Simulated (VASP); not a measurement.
**What a change does: single-point calculation on InP**

System: InP (P6₃mc, 4 atoms in the cell).
Method of run 1: Kohn-Sham DFT of a periodic cell, PBEsol, VASP PAW PBE potentials, recommended, no spin polarisation (VASP 6.6.1).

The structure derives from a Materials Project entry. 

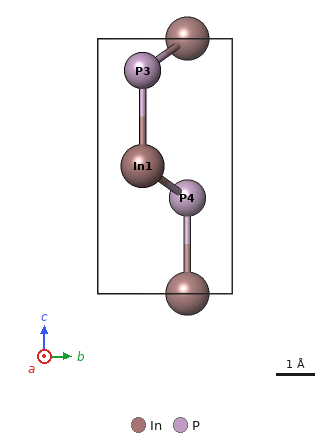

**Figure 1.** The structure as given in the input (ball-and-stick view of the cell of the calculation, along the a axis; atoms are numbered from 1 in the order of the input). An atom can appear more than once, as a periodic image. Near neighbours in the periodic cell (some may lie outside the picture): In has 4 P at 2.54 to 2.55 Å; P has 4 In at 2.54 to 2.55 Å.

INCAR, run 1:
```
PREC = Accurate
ENCUT = 700
EDIFF = 1E-6
ISMEAR = 0
SIGMA = 0.02
LREAL = F
LASPH = T
NELM = 80
ALGO = Normal
ISIF = 2
LWAVE = F
LCHARG = T
GGA = PS
LELF = T
LVHAR = T
NBANDS = 26
```

KPOINTS, run 1:
```
regular mesh
0
Gamma
  12 12 6
```

POSCAR, run 1:
```
InP
1.0
    4.1493500000      0.0000000000      0.0000000000
   -2.0746700000      3.5934400000      0.0000000000
    0.0000000000      0.0000000000      6.8104200000
In P
2 2
Direct
    0.6666700000      0.3333300000      0.5001700000
    0.3333300000      0.6666700000      0.0001700000
    0.6666700000      0.3333300000      0.8748300000
    0.3333300000      0.6666700000      0.3748300000
```

Launched with:
```bash
cat potpaw_PBE.64/In_d/POTCAR potpaw_PBE.64/P/POTCAR > POTCAR
mpirun -np 1 vasp_std > vasp.out
```

Hardware: 1 thread of AMD EPYC (Zen 4), 64 GiB of memory available, shared host.

OSZICAR and lines of OUTCAR (run 1):
```
N       E                     dE             d eps       ncg     rms          rms(c)
DAV:   1     0.331077639697E+03    0.33108E+03   -0.19739E+04  8944   0.195E+03
DAV:   2     0.169969376809E+02   -0.31408E+03   -0.30367E+03  8992   0.435E+02
DAV:   3    -0.175706162737E+02   -0.34568E+02   -0.34015E+02 11290   0.150E+02
DAV:   4    -0.190423730652E+02   -0.14718E+01   -0.14665E+01 10980   0.303E+01
DAV:   5    -0.191049891458E+02   -0.62616E-01   -0.62602E-01 13630   0.607E+00    0.786E+00
DAV:   6    -0.183592064537E+02    0.74578E+00   -0.13097E+00 12298   0.164E+01    0.443E+00
DAV:   7    -0.183034468481E+02    0.55760E-01   -0.55763E-01 13948   0.478E+00    0.145E+00
DAV:   8    -0.182958710348E+02    0.75758E-02   -0.68013E-02 13282   0.287E+00    0.659E-01
DAV:   9    -0.182954489831E+02    0.42205E-03   -0.67048E-03 13940   0.113E+00    0.222E-01
DAV:  10    -0.182956794064E+02   -0.23042E-03   -0.57890E-04 10234   0.140E-01    0.153E-01
DAV:  11    -0.182957732528E+02   -0.93846E-04   -0.41680E-04  9864   0.212E-01    0.133E-01
DAV:  12    -0.182957754644E+02   -0.22116E-05   -0.46040E-05 10328   0.436E-02    0.441E-02
DAV:  13    -0.182957752131E+02    0.25131E-06   -0.46736E-06 10892   0.120E-02
   1 F= -.18295775E+02 E0= -.18295775E+02  d E =-.155860E-15
[... from OUTCAR:]
  free energy    TOTEN  =       -18.29577521 eV
  energy without entropy =      -18.29577521  energy(sigma->0) =      -18.29577521
 E-fermi :   5.1421     XC(G=0):  -9.4345     alpha+bet :-11.0060
  free  energy   TOTEN  =       -18.2957752131 eV
  energy  without entropy=      -18.2957752131  energy(sigma->0) =      -18.29577521
```

The input of run 2 differs as follows (lines with − go, lines with + come):
```diff
-ENCUT = 700
+ENCUT = 520
-GGA = PS
+METAGGA = R2SCAN
+LMIXTAU = T
```

Predict how the results change.

The total energies belong to different methods, so their difference says nothing on which is more stable or more accurate. The gap on the mesh goes from 0.63 to 1.19 eV. The pressure goes from 0.00 to 0.90 GPa. The functional changes from PBEsol to R2SCAN. The SCF takes 22 iterations against 13. The plane waves at Γ go from 4302.0 to 2774.0. On the same kind of shared host run 2 took about 4 times as long.

OSZICAR and lines of OUTCAR (run 2):
```
N       E                     dE             d eps       ncg     rms          rms(c)
DAV:   1     0.259034440808E+03    0.25903E+03   -0.17240E+04  8944   0.164E+03
DAV:   2    -0.395302973567E+02   -0.29856E+03   -0.28888E+03  9004   0.391E+02
DAV:   3    -0.704904459295E+02   -0.30960E+02   -0.30586E+02 11296   0.141E+02
DAV:   4    -0.717217852127E+02   -0.12313E+01   -0.12280E+01 11044   0.289E+01
DAV:   5    -0.717838047878E+02   -0.62020E-01   -0.62010E-01 14780   0.586E+00    0.107E+01
DAV:   6    -0.670060850885E+02    0.47777E+01   -0.38309E+00 11496   0.366E+01    0.573E+00
DAV:   7    -0.634410307275E+02    0.35651E+01   -0.98269E-01  9140   0.927E+00    0.268E+00
DAV:   8    -0.644076828024E+02   -0.96665E+00   -0.11343E+00  9042   0.809E+00    0.181E+00
DAV:   9    -0.645436231851E+02   -0.13594E+00   -0.10975E-01 10208   0.266E+00    0.831E-01
DAV:  10    -0.645497430014E+02   -0.61198E-02   -0.71887E-02  9140   0.235E+00    0.167E-01
DAV:  11    -0.645727943469E+02   -0.23051E-01   -0.17385E-02 10408   0.124E+00    0.242E-01
DAV:  12    -0.645709716380E+02    0.18227E-02   -0.30192E-03  9656   0.431E-01    0.291E-01
DAV:  13    -0.645684610062E+02    0.25106E-02   -0.82306E-04 11874   0.219E-01    0.274E-01
DAV:  14    -0.645563997769E+02    0.12061E-01   -0.13049E-02  8972   0.843E-01    0.141E-01
DAV:  15    -0.645731943692E+02   -0.16795E-01   -0.39421E-03 10272   0.452E-01    0.969E-02
DAV:  16    -0.645732936813E+02   -0.99312E-04   -0.24199E-04 10866   0.951E-02    0.342E-02
DAV:  17    -0.645734664731E+02   -0.17279E-03   -0.13676E-04 10326   0.111E-01    0.219E-02
DAV:  18    -0.645734375521E+02    0.28921E-04   -0.36419E-05 10384   0.456E-02    0.179E-02
DAV:  19    -0.645734808526E+02   -0.43301E-04   -0.34277E-05 10288   0.569E-02    0.295E-02
DAV:  20    -0.645734936803E+02   -0.12828E-04   -0.79757E-06 10396   0.385E-02    0.145E-02
DAV:  21    -0.645734908398E+02    0.28405E-05   -0.35006E-06  7826   0.127E-02    0.502E-03
DAV:  22    -0.645734917861E+02   -0.94635E-06   -0.66664E-07  5804   0.708E-03
   1 F= -.64573492E+02 E0= -.64573492E+02  d E =-.242487E-27
[... from OUTCAR:]
  free energy    TOTEN  =       -64.57349179 eV
  energy without entropy =      -64.57349179  energy(sigma->0) =      -64.57349179
 E-fermi :   5.1073     XC(G=0):  -9.8343     alpha+bet :-11.0060
  free  energy   TOTEN  =       -64.5734917861 eV
  energy  without entropy=      -64.5734917861  energy(sigma->0) =      -64.57349179
```

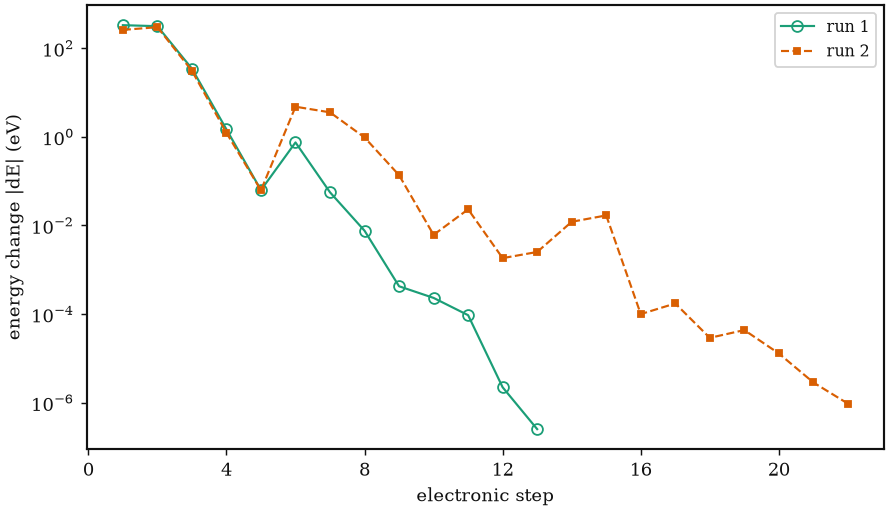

**Figure 2.** Convergence of the two runs: energy change |dE| against the electronic step. Run 1 takes 13 steps in all, and run 2 takes 22.

The two runs side by side:

| quantity | run 1 | run 2 |
| --- | --- | --- |
| outcome | converged | converged |
| free energy per atom (eV) | −4.5739 | −16.1434 |
| gap on the mesh (eV) | 0.63 | 1.19 |
| pressure (GPa) | 0.00 | 0.90 |
| largest force (eV/Å) | 0.003 | 0.007 |
| SCF iterations | 13 | 22 |
| irreducible k-points | 172 | 172 |
| plane waves at Γ | 4302 | 2774 |

Wall times with 4 atoms in the input: PBEsol single point, 6.8 min; r2SCAN single point, 27 min. They ran on one MPI rank of AMD EPYC 9R14 (Zen 4). Each time covers all that its run computed. The machines were shared, so the times are rough.
